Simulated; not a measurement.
# ZrC (Fm-3m): notebook

The runs below take ZrC through single point, with RPBE, PBEsol.

Everything below comes from runs of the program. Logs are shortened: lines on timing, memory, paths and dates and some standing lists are left out, and cuts for length are marked.

### 1 The structure

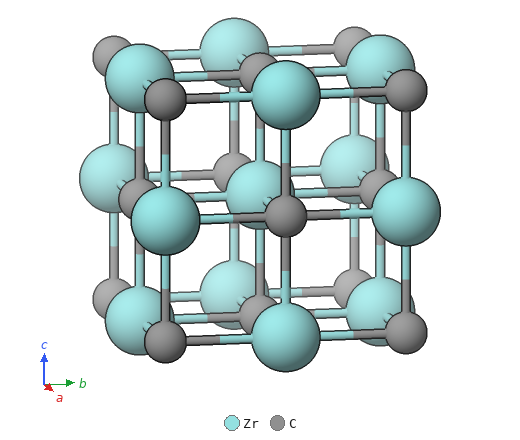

The structure, seen slightly off an axis (zirconium light teal, carbon grey).

### 2 Single point, RPBE

input.yaml reads:

```yaml
crystal:
  lattice:
    - [0.0, 2.365, 2.365]
    - [2.365, 0.0, 2.365]
    - [2.365, 2.365, 0.0]
  atoms:
    - { symbol: Zr, position: [0.5, 0.5, 0.5] }
    - { symbol: C, position: [0.0, 0.0, 0.0] }
hamiltonian:
  xc: rpbe
  pseudopotentials: { kind: paw }
kpoints:
  mp_grid: { grid: [10, 10, 10] }
scf:
  occupations: { method: gaussian, width: 0.05 }
output:
  forces: true
  stress: true
  eigenvalues: true
  write_density: true
  write_potential: true
  elf: true
  volumetric_format: npy
```

Potentials or basis: built-in PAW.

Command:

```console
$ dft run input.yaml --threads 2 --pin off --max-ram 5632MiB --backend cpu --events-out ev --progress --plain --runs-dir out
```

Output:

```text
Warning: RAYON_NUM_THREADS=2 ignored (pool sized by the plan → 2); use --threads N
Engine: dft, aarch64-unknown-linux-gnu
Pseudopotentials: kind: paw
Pseudopotential: Zr, paw, valence charge 12, recommended cutoff 420 eV (normal), Zr.paw
Pseudopotential: C, paw, valence charge 4, recommended cutoff 420 eV (normal), C.paw
Functional definition: RPBE
  parameter kappa = 0.804
  parameter beta = 0.06672455060314922
  exchange = rpbe_x(kappa = kappa, mu = beta*pi^2/3)
  correlation = pbe_c(beta = beta)
Crystal: 2 atoms, lattice volume = 26.456 Å³
Basis set: ecut = 420 eV, 531 PW (Γ), exchange–correlation on 48×48×48 points (8 copies of the dense FFT grid, shifted against one another)
Bands: 12, of which v1, the nominal top of the filled ones, is band 8 counted from 1 (7 counted from 0)
Symmetry: 48 space group operations
Space group: Fm-3m (ITA 225), of the structure as read, at distance tolerance 3.0e-5 Å
k-points: 47 of 1000
Non-local potential: Zr, projectors of the file, l = 0: 3, l = 1: 2, l = 2: 2, l = 3: 2
Non-local potential: C, projectors of the file, l = 0: 2, l = 1: 2, l = 2: 1
PAW form: soft (Blöchl's): semilocal exchange-correlation on the pseudo side does not see the compensation charge
PAW frozen core: Zr, regenerated for the run's functional, and the local potential with it (the file was generated under x = pbe(κ = 0.804, μ = 0.2195149727645171), c = pbe(β = 0.06672455060314922))
PAW frozen core: C, regenerated for the run's functional, and the local potential with it (the file was generated under x = pbe(κ = 0.804, μ = 0.2195149727645171), c = pbe(β = 0.06672455060314922))
PAW one-centre angular grid: Zr, 590 points (default); XC on 64 Gauss nodes
PAW one-centre angular grid: C, 110 points (default); XC on 64 Gauss nodes
Initial density: superposition of atomic densities (neutral atoms: chi_scale 0, normalization atom), corrected by the library's trained network
Initial wavefunctions: pseudopotential atomic-orbital guess
Functional: x = rpbe, c = pbe(β = 0.06672455060314922)
SCF iter   1: F=—  HF=-4444.562259 eV  |F-HF|=—  |Δ(HF+E_count)|=         —  Δρ=2.70e-3  dr2=6.94e-4  ethr=1.77e-3  ⟨swp⟩=5.0  Hψ=2834  notcnv=0
preconditioner: auto → none  [insulator: Δε(μ)=0.099 eV  Ē_g=17.947 eV  σ=0.050 eV  W_gap=0.82  n_scr=8 (ndim 8)  ℏωp=27.0 eV  f_vac=0.000  D(μ)=0.17/eV (n_scr^D=0)  ε∞_Penn≈3.3]
SCF iter   2: F=—  HF=-4444.561886 eV  |F-HF|=—  |Δ(HF+E_count)|=   3.73e-4  Δρ=1.28e-3  dr2=1.46e-4  ethr=4.34e-6  ⟨swp⟩=2.1  Hψ=1224  notcnv=0
SCF iter   3: F=—  HF=-4444.561926 eV  |F-HF|=—  |Δ(HF+E_count)|=   4.01e-5  Δρ=1.93e-4  dr2=5.87e-6  ethr=9.12e-7  ⟨swp⟩=1.5  Hψ=725  notcnv=0
SCF iter   4: F=—  HF=-4444.561926 eV  |F-HF|=—  |Δ(HF+E_count)|=   7.77e-7  Δρ=3.55e-5  dr2=2.60e-7  ethr=3.67e-8  ⟨swp⟩=2.1  Hψ=885  notcnv=0
iter 5 did not close the SCF: its close was put off for the readings that it lacked (scf_convergence_deferred on its scf_iter line)
SCF iter   5: F=-4444.561926 eV  HF=-4444.561926 eV  |F-HF|=4.48e-9  |Δ(HF+E_count)|=   2.29e-8  Δρ=7.03e-6  dr2=8.87e-9  ethr=1.62e-9  ⟨swp⟩=2.0  Hψ=929  notcnv=0
SCF iter   6: F=-4444.561926 eV  HF=-4444.561926 eV  |F-HF|=3.89e-10  |Δ(HF+E_count)|=   1.15e-9  Δρ=1.99e-6  dr2=6.69e-10  ethr=5.54e-11  ⟨swp⟩=4.8  Hψ=2886  notcnv=0
SCF 1 converged in 6 iterations: F = -4444.561926 eV  dr2 = 6.69e-10
SCF converged after 6 iterations
Free energy (F): -4444.561926 eV
Harris-Foulkes:  -4444.561926 eV  (|F-HF|=3.89e-10)
Internal energy: -4444.561719 eV  (E = F + TS)
E sigma→0 (E₀):  -4444.561822 eV
Entropy (-TS):   -0.000208 eV (-0.104 meV/atom)
Fermi energy:    14.644758 eV
--- Per-component energies (eV) ---
  E_band       = -52.904054
  E_kinetic    = 421.208434
  E_local      = -602.870435  (includes V_loc(G=0)·N_el)
  E_nonlocal   = 102.871969
  E_hartree    = 181.173036
  E_xc         = -211.417947
  E_vxc        = -252.319020  (∫ρ·V_xc dr)
  E_paw        = -3059.570546  (= ΣΔE_a)
  E_vpaw       = -84.140591  (= ΣTr[D̂ρ^β])
  E_aug_tail   = 0.000038  (compensation charges beyond the density's cutoff)
  E_ewald      = -1275.863827
  E_core_change = -0.092442  (= ΣΔE_core)
  E_smearing   = -0.000208  (= −TS)
  E_closure    = 0.000000  (closes the sum)
  Σ components = -4444.561926   (vs F -4444.561926, Δ=0.00e0)
--- Forces (eV/Å), atoms counted from 1 ---
  atom   1  Zr     0.00000000    -0.00000000     0.00000000
  atom   2  C     -0.00000000     0.00000000     0.00000000
  max |Σ_I F_I| component: 2.91e-29 eV/Å
--- Stress (GPa, compression-positive) ---
        0.309499       0.000000       0.000000
       -0.000000       0.309499      -0.000000
       -0.000000       0.000000       0.309499
  P = ⅓ Tr σ = 0.3095 GPa (3.095 kbar)
--- Band table (eV; the first three rows and the last of 47) ---
  k-point 0: bands = ["-33.5593", "-11.2831", "-11.2831", "-11.2831", "3.3581", "15.5792", "15.5792", "15.5792", "15.7518", "15.7518", "15.7518", "17.3982"]
  k-point 1: bands = ["-33.5505", "-11.3641", "-11.2902", "-11.2902", "3.5755", "14.2962", "14.5853", "14.5853", "16.1126", "16.1126", "16.5382", "18.4882"]
  k-point 2: bands = ["-33.5274", "-11.5705", "-11.3088", "-11.3088", "4.1743", "12.7160", "13.4148", "13.4148", "16.7478", "16.7478", "17.0944", "20.3287"]
  k-point 46: bands = ["-33.4358", "-11.8220", "-11.6935", "-11.5657", "5.1045", "12.2570", "12.3344", "12.3511", "17.0370", "18.6971", "20.1897", "21.0878"]
```

v_z.tsv:

```text
# z_ang	v_es[eV]	v_tot[eV]
# format = dft-planar-average/11
# xc	rpbe
# density_cutoff_ev	1680
# datasets	Zr=:simpson_from_first_knot:soft:shift=354781	C=:simpson_from_first_knot:soft:shift=239987
# lattice	0.000000000	2.365000000	2.365000000
# lattice	2.365000000	0.000000000	2.365000000
# lattice	2.365000000	2.365000000	0.000000000
# sites	2
# site	40	2.365000000	2.365000000	2.365000000
# site	6	0.000000000	0.000000000	0.000000000
0.000000	7.536220e0	-4.048260e0
0.139359	7.773305e0	-3.748978e0
0.278718	8.362311e0	-3.048127e0
0.418077	9.019152e0	-2.338974e0
0.557436	9.407667e0	-2.001111e0
0.696795	9.132590e0	-2.427304e0
0.836154	7.917918e0	-3.860869e0
0.975513	5.967889e0	-6.073119e0
1.114872	3.759914e0	-8.555685e0
1.254231	1.670915e0	-1.087750e1
1.393590	-2.362050e-2	-1.273161e1
1.532949	-1.126453e0	-1.391425e1
1.672308	-1.509176e0	-1.431656e1
1.811666	-1.126453e0	-1.391425e1
1.951025	-2.362050e-2	-1.273161e1
2.090384	1.670915e0	-1.087750e1
2.229743	3.759914e0	-8.555685e0
2.369102	5.967889e0	-6.073119e0
2.508461	7.917918e0	-3.860869e0
2.647820	9.132590e0	-2.427304e0
2.787179	9.407667e0	-2.001111e0
2.926538	9.019152e0	-2.338974e0
3.065897	8.362311e0	-3.048127e0
3.205256	7.773305e0	-3.748978e0
```

It took 0.89 s on 2 threads of Arm Neoverse V1, shared host; peak memory 0.29 GiB.

Results:

| Quantity | Value |
| --- | --- |
| Free energy | -4444.5619 eV |
| Pressure | 0.3 GPa |
| Band gap on the k mesh | none (metal or under the smearing width) |

Axes a, b and c in the maps are those of the conventional cell.

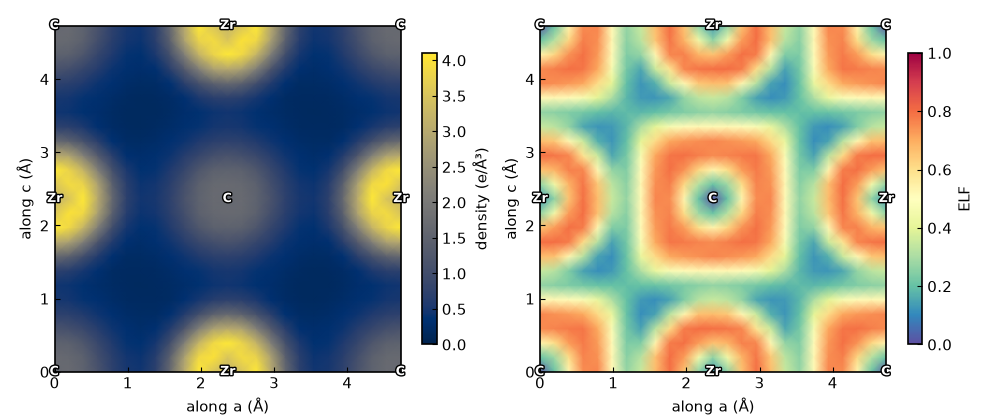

Density (left) and ELF (right) in the ac plane at y = 0.000 (fractional), which holds Zr and C. Only atoms in the plane are labelled. Both are smooth PAW fields of the valence electrons: close to the nuclei they are not physical.

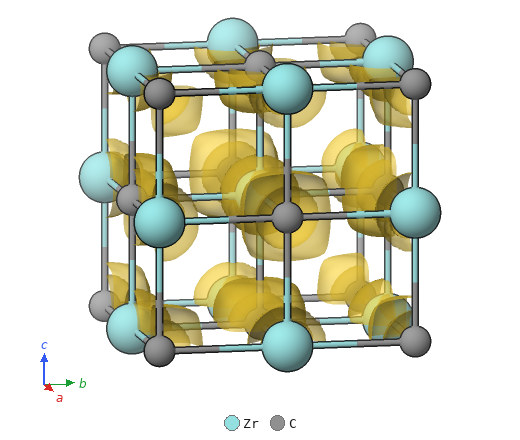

Surface of ELF = 0.74, just under the lower of the main maxima, in one cell; it is cut at the cell's faces.

ELF peaks at 0.80 in the shell around C, 0.8 Å from C.

### 3 Single point, PBEsol

input.yaml reads:

```yaml
crystal:
  lattice:
    - [0.0, 2.365, 2.365]
    - [2.365, 0.0, 2.365]
    - [2.365, 2.365, 0.0]
  atoms:
    - { symbol: Zr, position: [0.5, 0.5, 0.5] }
    - { symbol: C, position: [0.0, 0.0, 0.0] }
hamiltonian:
  xc: pbesol
  pseudopotentials: { kind: paw }
kpoints:
  mp_grid: { grid: [10, 10, 10] }
scf:
  occupations: { method: gaussian, width: 0.1 }
output:
  forces: true
  stress: true
  eigenvalues: true
```

Potentials or basis: built-in PAW.

Command:

```console
$ dft run input.yaml --threads 2 --pin off --max-ram 5632MiB --backend cpu --events-out ev --progress --plain --runs-dir out
```

Output:

```text
Warning: RAYON_NUM_THREADS=2 ignored (pool sized by the plan → 2); use --threads N
[... 4 set-up lines as earlier in the session ...]
Functional definition: PBEsol
  exchange = pbesol_x
  correlation = pbesol_c
Crystal: 2 atoms, lattice volume = 26.456 Å³
Basis set: ecut = 420 eV, 531 PW (Γ), exchange–correlation on 48×48×48 points (8 copies of the dense FFT grid, shifted against one another)
Bands: 12, of which v1, the nominal top of the filled ones, is band 8 counted from 1 (7 counted from 0)
[... 2 set-up lines as earlier in the session ...]
k-points: 47 of 1000
[... 9 set-up lines as earlier in the session ...]
Functional: x = pbesol(κ = 0.804, μ = 0.12345679012345678), c = pbesol(β = 0.046)
SCF iter   1: F=—  HF=-4377.149699 eV  |F-HF|=—  |Δ(HF+E_count)|=         —  Δρ=8.40e-3  dr2=2.37e-2  ethr=1.77e-3  ⟨swp⟩=5.0  Hψ=2815  notcnv=0
preconditioner: auto → none  [insulator: Δε(μ)=0.135 eV  Ē_g=17.861 eV  σ=0.100 eV  W_gap=0.66  n_scr=8 (ndim 8)  ℏωp=27.0 eV  f_vac=0.000  D(μ)=0.32/eV (n_scr^D=0)  ε∞_Penn≈3.3]
SCF iter   2: F=—  HF=-4377.144189 eV  |F-HF|=—  |Δ(HF+E_count)|=   5.51e-3  Δρ=2.42e-3  dr2=2.01e-3  ethr=1.48e-4  ⟨swp⟩=1.0  Hψ=940  notcnv=0
SCF iter   3: F=—  HF=-4377.143801 eV  |F-HF|=—  |Δ(HF+E_count)|=   3.88e-4  Δρ=4.17e-4  dr2=3.10e-5  ethr=1.26e-5  ⟨swp⟩=2.0  Hψ=703  notcnv=0
SCF iter   4: F=—  HF=-4377.143801 eV  |F-HF|=—  |Δ(HF+E_count)|=   1.09e-8  Δρ=9.07e-5  dr2=1.32e-6  ethr=1.94e-7  ⟨swp⟩=2.1  Hψ=699  notcnv=0
iter 5 did not close the SCF: its close was put off for the readings that it lacked (scf_convergence_deferred on its scf_iter line)
SCF iter   5: F=-4377.143801 eV  HF=-4377.143801 eV  |F-HF|=1.11e-9  |Δ(HF+E_count)|=   2.57e-7  Δρ=5.59e-6  dr2=4.99e-9  ethr=8.23e-9  ⟨swp⟩=2.4  Hψ=770  notcnv=0
SCF iter   6: F=-4377.143801 eV  HF=-4377.143801 eV  |F-HF|=1.23e-10  |Δ(HF+E_count)|=   2.02e-9  Δρ=8.84e-7  dr2=1.69e-10  ethr=3.12e-11  ⟨swp⟩=2.0  Hψ=1822  notcnv=0
SCF 1 converged in 6 iterations: F = -4377.143801 eV  dr2 = 1.69e-10
SCF converged after 6 iterations
Free energy (F): -4377.143801 eV
Harris-Foulkes:  -4377.143801 eV  (|F-HF|=1.23e-10)
Internal energy: -4377.142338 eV  (E = F + TS)
E sigma→0 (E₀):  -4377.143070 eV
Entropy (-TS):   -0.001464 eV (-0.732 meV/atom)
Fermi energy:    14.438158 eV
--- Per-component energies (eV) ---
  E_band       = -55.193721
  E_kinetic    = 420.484414
  E_local      = -605.232479  (includes V_loc(G=0)·N_el)
  E_nonlocal   = 105.976058
  E_hartree    = 180.660114
  E_xc         = -209.249902
  E_vxc        = -251.109139  (∫ρ·V_xc dr)
  E_paw        = -2994.103574  (= ΣΔE_a)
  E_vpaw       = -86.632783  (= ΣTr[D̂ρ^β])
  E_aug_tail   = 0.000038  (compensation charges beyond the density's cutoff)
  E_ewald      = -1275.863827
  E_core_change = 0.186821  (= ΣΔE_core)
  E_smearing   = -0.001464  (= −TS)
  E_closure    = 0.000000  (closes the sum)
  Σ components = -4377.143801   (vs F -4377.143801, Δ=0.00e0)
--- Forces (eV/Å), atoms counted from 1 ---
  atom   1  Zr     0.00000000    -0.00000000    -0.00000000
  atom   2  C     -0.00000000     0.00000000    -0.00000000
  max |Σ_I F_I| component: 3.97e-29 eV/Å
--- Stress (GPa, compression-positive) ---
       -8.505242      -0.000000       0.000000
       -0.000000      -8.505242       0.000000
        0.000000       0.000000      -8.505242
  P = ⅓ Tr σ = -8.5052 GPa (-85.052 kbar)
--- Band table (eV; the first three rows and the last of 47) ---
  k-point 0: bands = ["-33.6196", "-11.3713", "-11.3713", "-11.3713", "3.2082", "15.3739", "15.3739", "15.3739", "15.4789", "15.4789", "15.4789", "17.1786"]
  k-point 1: bands = ["-33.6106", "-11.4543", "-11.3786", "-11.3786", "3.4294", "14.0618", "14.3658", "14.3658", "15.8500", "15.8500", "16.2936", "18.2750"]
  k-point 2: bands = ["-33.5871", "-11.6654", "-11.3977", "-11.3977", "4.0389", "12.4828", "13.1937", "13.1937", "16.4885", "16.4885", "16.8459", "20.1213"]
  k-point 46: bands = ["-33.4935", "-11.9237", "-11.7920", "-11.6604", "5.0045", "12.0308", "12.1079", "12.1083", "16.7952", "18.4581", "19.9746", "20.8949"]
```

Wall time 0.71 s (2 threads of Arm Neoverse V1, shared host); peak memory 0.28 GiB.

What came out:

```yaml
Free_energy: -4377.1438 eV
Pressure: -8.5 GPa
Band_gap_on_the_k_mesh: none (metal or under the smearing width)
```
